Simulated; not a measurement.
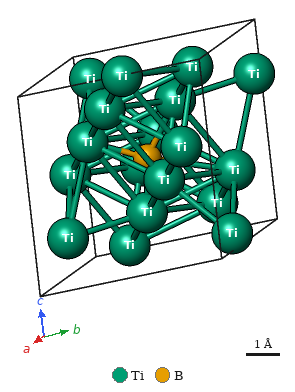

Starting structure of a defect cell of composition Ti$_{18}$B. A ball-and-stick model of the cell of the calculation, reduced to other axes (origin shifted), seen slightly off an axis. Lengths and directions refer to the drawn axes.

Case: B interstitial, charge +0, atoms relaxed.

All numbers below come from DFT PBE, scalar-relativistic, plane waves, PAW.

Input file:
```yaml
crystal:
  lattice:
    - [2.2897681504, -3.9659947741, 5.6643452958]
    - [2.2897681504, 3.9659947741, 5.6643452958]
    - [-4.5795363009, 0.0, 5.6643452958]
  atoms:
    - { symbol: Ti, position: [0.3333333333, 0.3333333333, 0.3333333333] }
    - { symbol: Ti, position: [0.5, 0.5, 0.5] }
    - { symbol: Ti, position: [0.6666666667, 0.6666666667, 0.6666666667] }
    - { symbol: Ti, position: [0.8333333333, 0.8333333333, 0.8333333333] }
    - { symbol: Ti, position: [1.0, 0.0, 0.0] }
    - { symbol: Ti, position: [0.1666666667, 0.1666666667, 0.1666666667] }
    - { symbol: Ti, position: [0.75, 0.4166666667, 0.0833333333] }
    - { symbol: Ti, position: [0.9166666667, 0.5833333333, 0.25] }
    - { symbol: Ti, position: [0.0833333333, 0.75, 0.4166666667] }
    - { symbol: Ti, position: [0.25, 0.9166666667, 0.5833333333] }
    - { symbol: Ti, position: [0.4166666667, 0.0833333333, 0.75] }
    - { symbol: Ti, position: [0.5833333333, 0.25, 0.9166666667] }
    - { symbol: Ti, position: [0.0833333333, 0.4166666667, 0.75] }
    - { symbol: Ti, position: [0.25, 0.5833333333, 0.9166666667] }
    - { symbol: Ti, position: [0.4166666667, 0.75, 0.0833333333] }
    - { symbol: Ti, position: [0.5833333333, 0.9166666667, 0.25] }
    - { symbol: Ti, position: [0.75, 0.0833333333, 0.4166666667] }
    - { symbol: Ti, position: [0.9166666667, 0.25, 0.5833333333] }
    - { symbol: B, position: [0.7307732928, 0.1345243275, 0.1575406149] }
basis:
  ecutwfc: 420
  xc_grid: 2
kpoints:
  mp_grid: { grid: [4, 4, 4], shift: [0.5, 0.5, 0.5] }
hamiltonian:
  xc: pbe
scf:
  occupations: { method: gaussian, width: 0.1 }
output:
  forces: true
  stress: false
  eigenvalues: true
  write_density: true
  write_potential: true
  elf: true
  volumetric_format: npy
relax:
  adjacent_minimum: "off"
  f_tol: 0.02
  max_steps: 60
```

Launched with:
```bash
dft run input.yaml --threads 4 --pin off --max-ram 10240MiB --backend cpu --events-out ev --progress --plain --runs-dir out
```

**Predict the outcome.**

The energy falls by 1.696 eV per cell of the calculation in 5 geometry steps. The largest force component goes from 3.7 to 0.0036 eV/Å. B19 moves most: 0.40 Å roughly along [−1 2 0]. Largest moves by element: B 0.40 Å, Ti 0.17 Å. The lattice vectors keep their values. Among the contacts that change: Ti1–B19 2.683 → 2.234 Å, Ti5–B19 1.908 → 2.234 Å, Ti17–B19 1.822 → 2.098 Å, Ti12–Ti16 2.644 → 2.911 Å. Bond angles that change, for instance: Ti7–B19–Ti16 155.6° → 180.0°, Ti12–B19–Ti17 157.2° → 180.0°, Ti5–B19–Ti17 107.0° → 89.7°. The run took 2.2 min on 4 threads of Intel(R) Xeon(R) 6975P-C (Granite Rapids) (shared host), peak memory 1.8 GiB.

History of the run:

```
step  E − E(0), meV/atom  largest force component, eV/Å
   0                0.00                         3.6847
   1              -64.50                         2.0962
   2              -84.32                         0.4899
   3              -89.00                         0.0987
   4              -89.24                         0.0225
   5              -89.26                         0.0036
```

After the run, drawn alike:

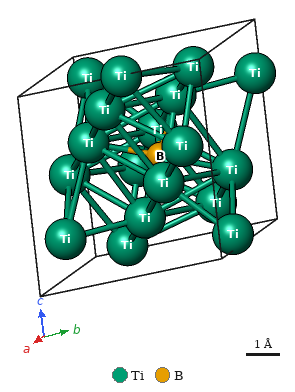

Limits of the set-up: the periodic images lie only 7.3 Å apart, so the values are limited by the cell's size.
